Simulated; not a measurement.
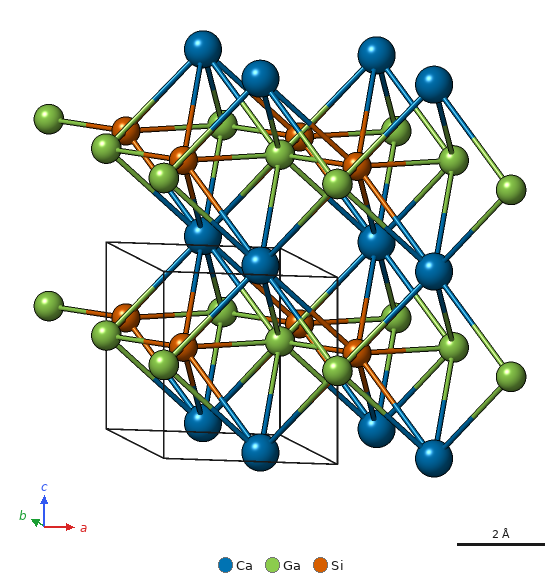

This is a symmetric starting cell of CaGaSi. A ball-and-stick model of the cell of the calculation, repeated 2 × 2 × 2 with one cell outlined, seen slightly off an axis.

Computed with DFT PBEsol, scalar-relativistic, plane waves, PAW. Set-up: plane-wave cutoff 420 eV; k-point mesh 12 × 12 × 10; occupations gaussian; smearing width 0.1 eV; no spin polarisation.

Change: The cell is strained by −1.7 % along c and −3.2 % across it (volume −7.8 %), the atoms keeping their fractional coordinates. No relaxation follows. The starting cell wasn't computed here and needn't be at equilibrium, so the pressure needn't be due to the change alone.

Input
```yaml
crystal:
  lattice:
    - [3.9783134276, 0.0, 0.0]
    - [-1.9891567137, 3.4453204925, 0.0]
    - [0.0, 0.0, 4.3355234226]
  atoms:
    - { symbol: Ca, position: [0.66666667, 0.33333333, 0.0] }
    - { symbol: Ga, position: [0.0, 0.0, 0.5] }
    - { symbol: Si, position: [0.33333333, 0.66666667, 0.5] }
basis:
  ecutwfc: 420
kpoints:
  mp_grid: { grid: [12, 12, 10] }
hamiltonian:
  xc: pbesol
scf:
  occupations: { method: gaussian, width: 0.1 }
output:
  forces: true
  stress: true
  eigenvalues: true
```

Run as
```bash
dft run input.yaml --threads 1 --pin off --max-ram 1331MiB --backend cpu --events-out ev --progress --plain --runs-dir out
```

**What is the effect?**

The pressure is 5.2 GPa (not all of it need come from the change, since the unchanged cell can be under pressure at this level too). The principal stresses (compression positive) are 0.4 GPa along c and 7.7 GPa across it. All forces vanish by symmetry. Some distances before and after: Ca–Ga 3.238 → 3.158 Å, Ca–Si 3.238 → 3.158 Å, Ga–Si 2.372 → 2.297 Å. The space group stays P-6m2 (No. 187).

Drawn alike, the variant:

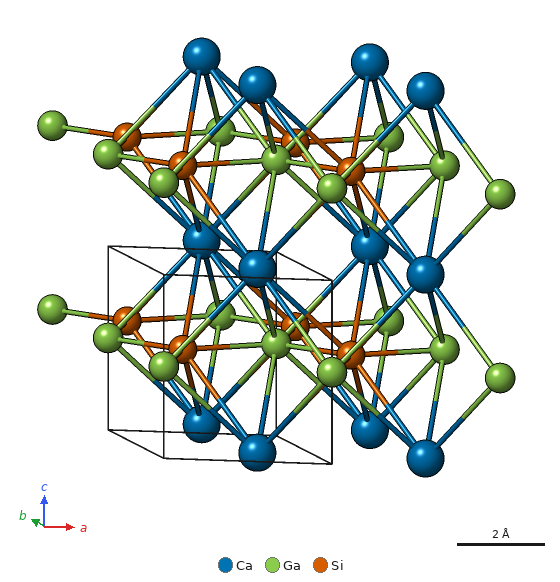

Timing: the PBEsol single point behind this (3 atoms in its input) needed 12 s (wall time) on one thread (processor not recorded). The program was a development build.
